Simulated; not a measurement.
# Band-structure calculation, with input and output: La$_{2}$O$_{3}$ (part 2 of 2)

Continued. System: La$_{2}$O$_{3}$ (5 atoms in the cell). Method: DFT PBE, spin-orbit coupling, plane waves, PAW; cutoff 420 eV, 6×6×8 k-mesh, Gaussian smearing of 0.05 eV. The structure derives from an entry of the Crystallography Open Database. It belongs to a series of runs on one base structure; here: spin-orbit coupling: bands, spin texture, Fermi surface.

Geometry of the input (Å; fractional positions):
```
5.4535  0.0000  0.0000
-2.7268  4.7229  0.0000
0.0000  0.0000  3.1782
La 0.3333  0.6667  0.4997
La 0.6667  0.3333  0.5003
O  0.3625  0.3625  0.0000
O  0.6375  0.0000  0.0000
O  0.0000  0.6375  0.0000
```

Output, continued
```
  k-point 1: bands = ["-20.7997", "-20.7997", "-20.0308", "-20.0308", "-8.6227", "-8.6225", "-8.0928", "-8.0925", "-6.9445", "-6.9442", "-5.3598", "-5.3570", "-3.8994", "-3.8959", "-3.5996", "-3.5975", "-2.6638", "-2.6601", "-2.0204", "-2.0175", "-1.6170", "-1.6142", "7.0877", "7.0903", "7.1579", "7.1610", "7.4529", "7.4529", "8.0518", "8.0519", "8.1725", "8.1725", "8.3234", "8.3352", "8.3360", "8.3395", "8.3612", "8.3624", "9.0624", "9.0624", "12.1502", "12.1502", "13.7722", "13.7722", "14.2377", "14.2377", "14.2442", "14.2647", "14.7398", "14.7398"]
  k-point 2: bands = ["-20.6184", "-20.6184", "-19.8894", "-19.8894", "-8.2289", "-8.2282", "-8.0613", "-8.0597", "-7.6563", "-7.6558", "-5.4034", "-5.3982", "-4.3630", "-4.3575", "-3.6211", "-3.6163", "-3.3706", "-3.3690", "-2.2697", "-2.2642", "-1.8723", "-1.8710", "6.8058", "6.8088", "6.9250", "6.9287", "7.8940", "7.8951", "7.9937", "8.0105", "8.1340", "8.1341", "8.5282", "8.5301", "8.6527", "8.6528", "8.6534", "8.6575", "8.8935", "8.8937", "12.9008", "12.9008", "14.0348", "14.0348", "14.4717", "14.4719", "14.4913", "14.5175", "14.5336", "14.5340"]
  k-point 43: bands = ["-20.0212", "-20.0212", "-20.0206", "-20.0206", "-8.5625", "-8.5625", "-8.5566", "-8.5560", "-6.6930", "-6.6930", "-5.8767", "-5.8767", "-5.3401", "-5.3381", "-3.5885", "-3.5885", "-3.3637", "-3.3637", "-2.8853", "-2.8836", "-2.3746", "-2.3746", "7.0581", "7.0581", "7.1720", "7.1720", "7.7002", "7.7002", "7.7520", "7.7533", "7.9384", "7.9384", "8.0128", "8.0128", "8.0298", "8.0308", "9.1720", "9.1723", "9.1822", "9.1822", "14.1441", "14.1442", "14.2454", "14.2454", "14.4049", "14.4049", "14.4251", "14.4251", "14.6381", "14.6381"]
--- Löwdin populations: 5 sites ---
  site symbol       q [e]
     0     La     10.2212
     1     La     10.2212
     2      O      6.4862
     3      O      6.4862
     4      O      6.4862
  spilling = 0.002478 (of n_electrons = 40.000000)
--- Occupation matrices: 2 shells (Löwdin-built; ε = 2.00e-2, provisional) ---
  La0 f_4F: site group C3 (3)
  La0 f_4F spinor Tr n = 0.3826  λ = 0.015 0.015 0.016 0.016 0.019 0.019 0.031 0.031 0.032 0.032 0.039 0.039 0.039 0.039  [14× z3 0.14 E1/2(0.71)]
  La1 f_4F: site group C3 (3)
  La1 f_4F spinor Tr n = 0.3826  λ = 0.015 0.015 0.016 0.016 0.019 0.019 0.031 0.031 0.032 0.032 0.039 0.039 0.039 0.039  [14× z3 0.14 E1/2(0.71)]
  Tr n, λ and their labels are of the run-group-symmetrised matrices; stabiliser: 12 of 12 elements of G0×{1,Θ} (closed), max defect 8.0e-17 at τ = 4.2e-3
--- Fermi surface from the table of eigenstates not read: on its mesh, or on one of the eight of every second point, the electrons fill whole bands (an insulator's do; a metal wants a denser output.eigenstates.nscf_kmesh) ---
```

File populations.tsv
```
# site	symbol	l	j	q
# orbitals = lowdin
# n_electrons = 40.000000
# spilling = 0.002478
# projection_atom_La: [Kr 4d10] 4f0 5s2 5p6 5d1 6s2
0	La	0_5S	0.5	1.835750
0	La	0_6S	0.5	0.350965
0	La	1_5P	0.5	1.954463
0	La	1_5P	1.5	3.883017
0	La	2_5D	1.5	0.728798
0	La	2_5D	2.5	1.085563
0	La	3_4F	2.5	0.165030
0	La	3_4F	3.5	0.217578
1	La	0_5S	0.5	1.835750
1	La	0_6S	0.5	0.350965
1	La	1_5P	0.5	1.954463
1	La	1_5P	1.5	3.883017
1	La	2_5D	1.5	0.728798
1	La	2_5D	2.5	1.085563
1	La	3_4F	2.5	0.165030
1	La	3_4F	3.5	0.217578
2	O	0_2S	0.5	1.688472
2	O	1_2P	0.5	1.604373
2	O	1_2P	1.5	3.193340
3	O	0_2S	0.5	1.688472
3	O	1_2P	0.5	1.604373
3	O	1_2P	1.5	3.193340
4	O	0_2S	0.5	1.688472
4	O	1_2P	0.5	1.604373
4	O	1_2P	1.5	3.193340
```

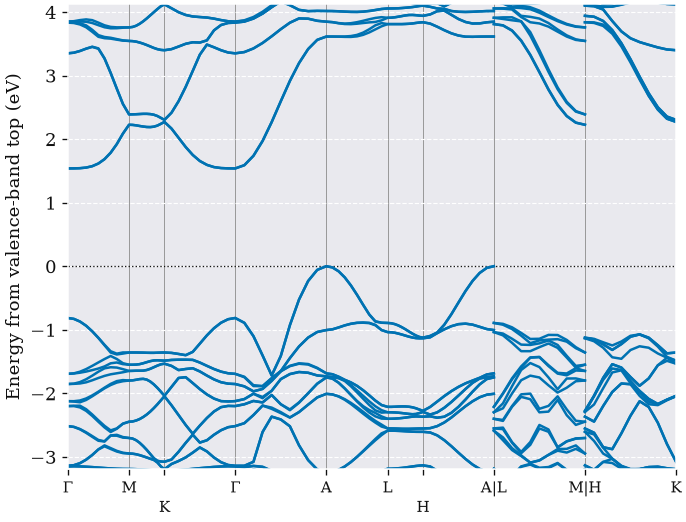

Figure 1. Band structure along Γ–M–K–Γ–A–L–H–A|L–M|H–K, with energies from the valence-band top. There is a gap of 1.54 eV on this path, indirect, from A to Γ.

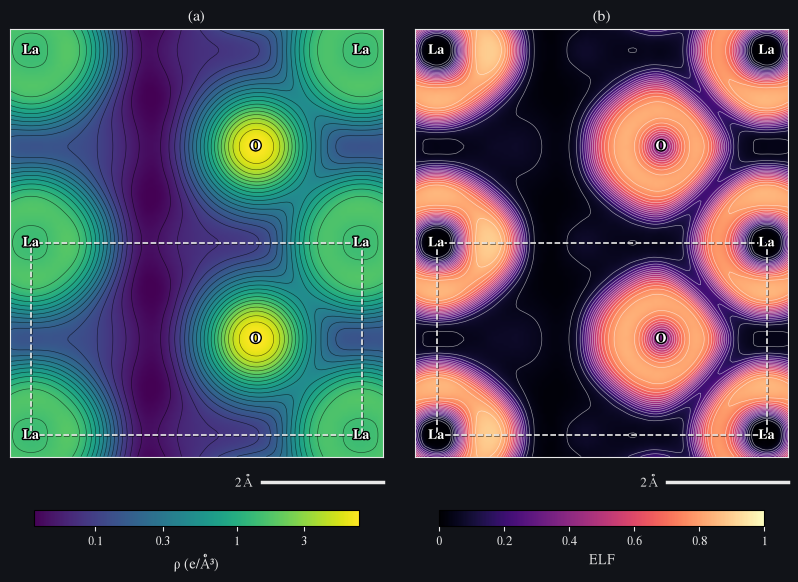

Figure 2. (a) valence pseudo-density; (b) ELF on the (100) plane of the conventional cell. Atoms in the plane: La and O. La–O (2.36 Å): ρ at the midpoint is about 0.53 e/Å³; the ELF is about 0.30 at the midpoint. Away from the nuclei the density in this plane falls to 0.04 e/Å³ at its lowest. The strong features right at La lie inside the PAW spheres (semicore, d or f shells) and say nothing about bonding. The plotted fields are those of the smooth pseudo-waves, so they aren't physical inside the PAW spheres.

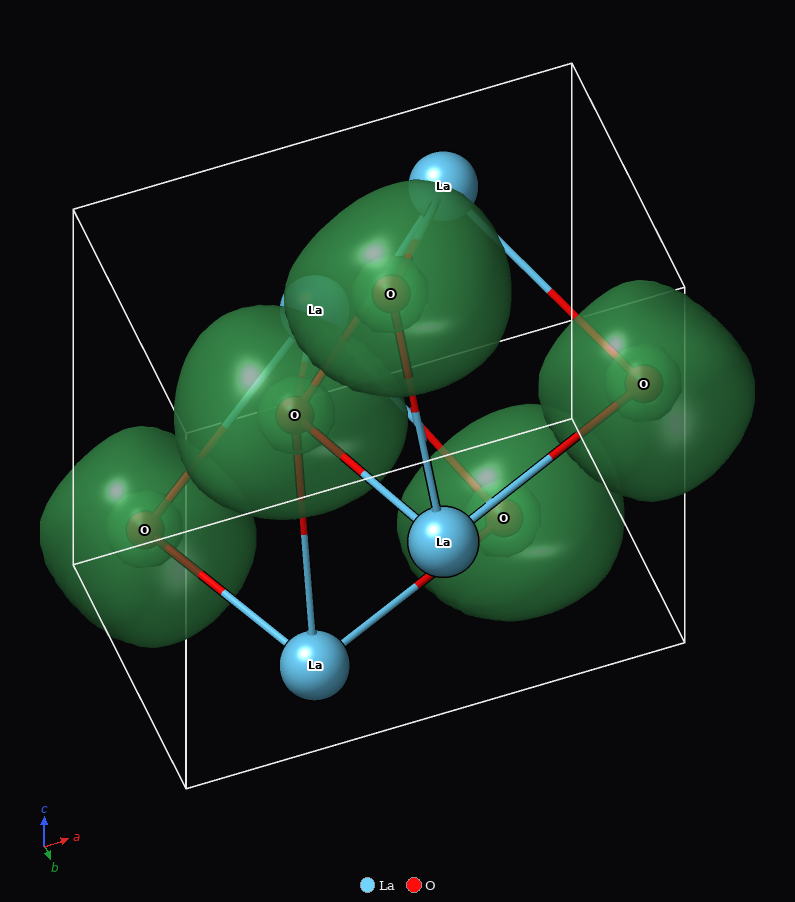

Figure 3. Isosurface of the electron localisation function at 0.65 (green), seen at an oblique angle. Core shells and regions of very low density are left out. Sticks mark near contacts. The outline is the cell set on symmetry axes. Along the contacts the grid gives the following. La–O (2.36 Å): the ELF is about 0.30 at the midpoint.

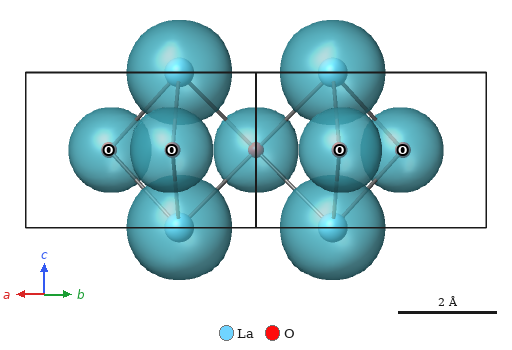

Figure 4. Isosurface of the valence electron density at 0.6 e/Å³ (cyan), seen along [110]. Sticks mark near contacts. The outline is the cell set on symmetry axes. At this value the density breaks into separate islands; it holds about 70 % of the electrons treated as valence (semicore included). It is pinched off along the La–O (2.36 Å) contacts. On the grid the lowest density along these lines, outside the cores, is 0.48 e/Å³ (La–O, 2.36 Å).

Key numbers

- outcome: converged
- space group (tolerance 0.01 Å): P-62m (189)
- electrons treated: 40
- free energy: −14219.1517 eV
- Fermi energy: 11.075 eV
- gap on the k-point mesh: 1.54 eV
- gap on the band path: 1.54 eV
- net moment of the cell: 0.00 μB
- integrated absolute moment: 0.00 μB
- pressure: 22.27 GPa
- largest force (length of the vector): 0.004 eV/Å
- wall time: 38 s (CPU time 4.9 min)
- peak memory: 1.3 GiB

The cell is under a pressure of 22 GPa at this level, so it is not at its volume of zero pressure.

Hardware used: 8 threads of Arm Neoverse V2. The host was shared with other jobs. The program was a development build.
